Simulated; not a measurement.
Ge

Input

```
crystal:
  lattice:
    - [0.0, 2.88574, 5.115665]
    - [2.630497, 0.0, 5.115665]
    - [2.630497, 2.88574, 0.0]
  atoms:
    - { symbol: Ge, position: [0.72649, 0.27351, 0.72649] }
    - { symbol: Ge, position: [0.27351, 0.72649, 0.27351] }
    - { symbol: Ge, position: [0.218133, 0.218133, 0.781867] }
    - { symbol: Ge, position: [0.781867, 0.781867, 0.218133] }
hamiltonian:
  xc: blyp
  pseudopotentials: { kind: paw }
  dispersion: d4
kpoints:
  mp_grid: { grid: [5, 5, 5] }
scf:
  occupations: { method: fermi_dirac, width: 0.05 }
output:
  forces: true
  stress: true
  eigenvalues: true
  write_density: true
  write_potential: true
  elf: true
  volumetric_format: npy
relax:
  f_tol: 0.01
  max_steps: 40
  cell: { stress_tol: 0.05 }
```

Run with:

```sh
dft run input.yaml --threads 2 --pin off --max-ram 5632MiB --backend cpu --events-out ev --progress --plain --runs-dir out
```

Below, planes, directions and counts refer to the conventional cell (a = 5.38 Å, b = 6.32 Å, c = 11.05 Å, α = 90.00°, β = 90.00°, γ = 90.00°).

The fields are those of the run's last geometry, not of the input's.

Space group Fmmm; a cell that goes back to a database of computed crystals (as listed there, or changed since), not necessarily the ambient phase.

Theory: Kohn-Sham DFT of a periodic cell, BLYP with D4, built-in PAW.

What can the converged electron localisation function tell about the bonding?

Ge–Ge (2.82 Å): the ELF reaches about 0.60 near the midpoint.

Does the calculation give a band gap?

It is metallic or semimetallic at this level of theory: no gap opens.

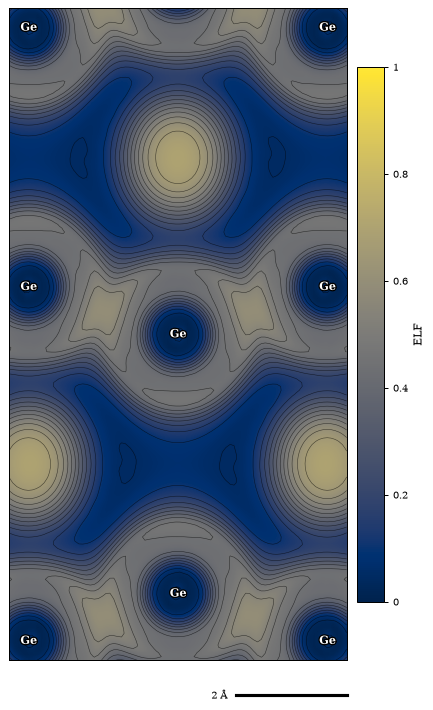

Computed electron localisation function on the (010) plane of the conventional cell. 

Core electrons are frozen (PAW), and the valence fields are smoothed inside the atomic spheres.

Time and hardware: the BLYP+D4 cell relaxation behind this (4 atoms in its input) took 74 s of wall time on 2 threads of Arm Neoverse V1, with a peak memory of 0.41 GiB. The host was shared with other jobs. The program was a development build.
